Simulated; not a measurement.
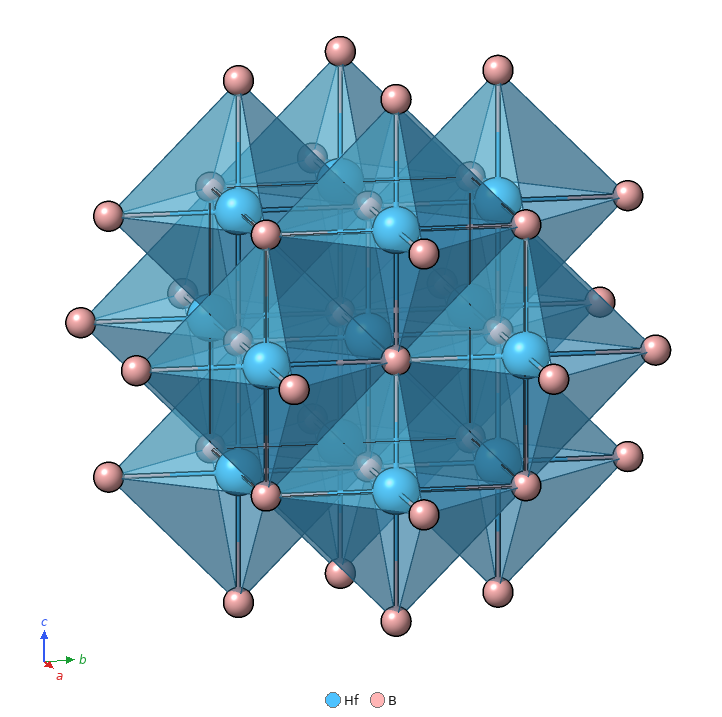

Crystal structure, polyhedral style, seen slightly off an axis. Atoms at the boundary of the conventional unit cell (the box) are drawn once for each face, edge or corner they touch. Some neighbours outside the box are added. Cell: a = 4.79 Å, b = 4.79 Å, c = 4.79 Å, α = 90.00°, β = 90.00°, γ = 90.00°.

The structure comes from a structure as deposited in the Crystallography Open Database. Earlier steps of the study may have refined or changed the cell and positions. An electronic-structure calculation with the program was run on it.

Caption:

The formula is HfB. Its lattice is face-centred cubic, its space group Fm-3m (No. 225). In terms of structure types, this is rock salt (NaCl type). Cell content 4 Hf, 4 B; Z = 4. The polyhedra are HfB6 octahedra; they share corners and edges. Hf is coordinated by six B in an octahedral arrangement at about 2.4 Å. B bonds to six Hf in an octahedral arrangement at about 2.4 Å. Some metal-metal contacts may not be counted.

Level of theory: DFT PBEsol, scalar-relativistic, plane waves, PAW. Settings were a 420 eV plane-wave basis, k-points about 0.14 Å⁻¹ apart, Gaussian smearing of 0.1 eV, no spin polarisation.

Is the electronic structure metallic or gapped?

No gap: in this calculation bands cross the Fermi level.

How are the electrons shared out in a Bader analysis?

Hf +1.53 e; B -1.53 e.

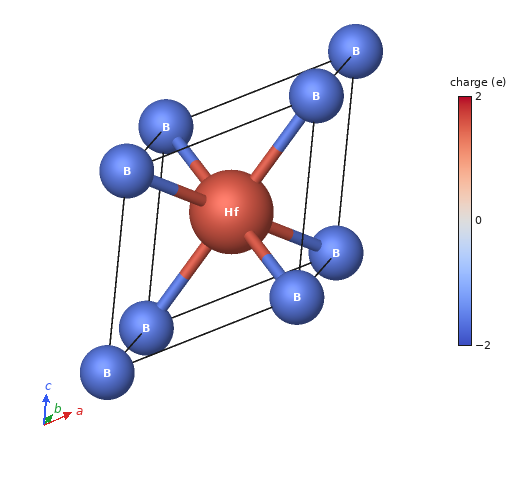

The atoms coloured by those charges. The run's cell of 2 atoms is drawn, so axes and origin can differ from the first picture.

Is the structure in equilibrium?

Yes. All forces vanish to within 0.01 eV/Å. The pressure is 0.0 GPa, close to zero.

Time and hardware: a run of the PBEsol single point behind this (2 atoms in its input) needed 24 s of wall time on one thread of Arm Neoverse V1, with a peak memory of 0.39 GiB. The command was `dft run input.yaml --threads 1 --pin off --max-ram 2560MiB --backend cpu --events-out ev --progress --plain --runs-dir out`. The host was shared with other jobs. The program was a development build.
